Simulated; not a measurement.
A structure file:

```
CELL_PARAMETERS angstrom
3.88894 0.00000 0.00000
0.00000 3.88894 0.00000
0.00000 0.00000 3.88894
ATOMIC_POSITIONS crystal
Al 0.00000 0.00000 0.00000
N 0.50000 0.00000 0.00000
Al 0.00000 0.50000 0.50000
N 0.50000 0.50000 0.50000
Al 0.50000 0.00000 0.50000
N 0.00000 0.00000 0.50000
Al 0.50000 0.50000 0.00000
N 0.00000 0.50000 0.00000
```

Q: Work out the structure from the coordinates.

A: Formula: AlN. The lattice is face-centred cubic and the space group Fm-3m (No. 225). The structure is of the kind named rock salt (NaCl type). One cell contains 4 Al, 4 N, 8 atoms in all. The neighbours of Al are six N in an octahedral arrangement at 1.94 Å. Each N atom is coordinated by six Al in an octahedral arrangement at 1.94 Å. The bonds build a three-dimensional framework.

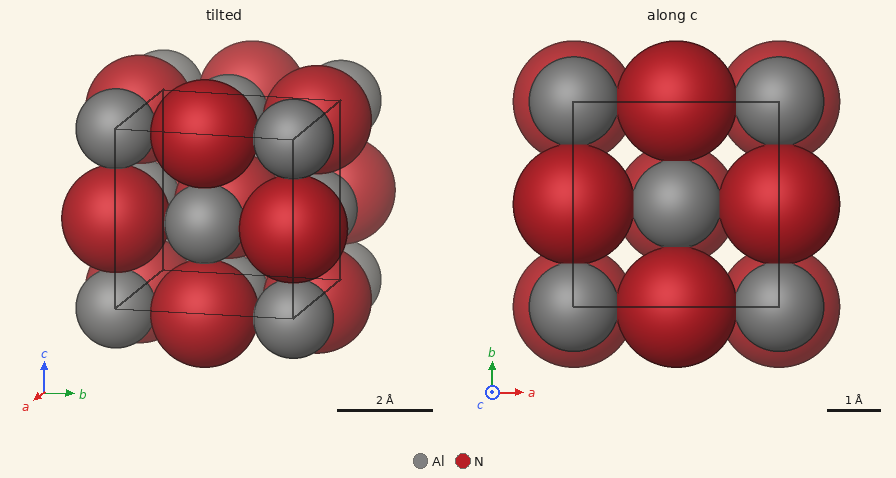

Drawn in the space-filling manner and seen slightly off an axis and along the c axis. The edges of the conventional unit cell are marked.

Starting structure: a structure as deposited in the Crystallography Open Database. The cell was then strained or its atoms displaced on purpose. An electronic-structure calculation with the program was run on it.

At this level of theory the cell isn't at rest (compressed, at 45 GPa), so its distances can differ from those at equilibrium, the more so the softer the solid.

A run of the calculation behind this (2 atoms in its input) took 0.84 s of wall time on one thread of Intel Xeon 6975P-C (Granite Rapids), with a peak memory of 0.32 GiB. Launch command: `dft run input.yaml --threads 1 --pin off --max-ram 3072MiB --backend cpu --events-out ev --progress --plain --runs-dir out`. The host was shared with other jobs. The program was a development build.
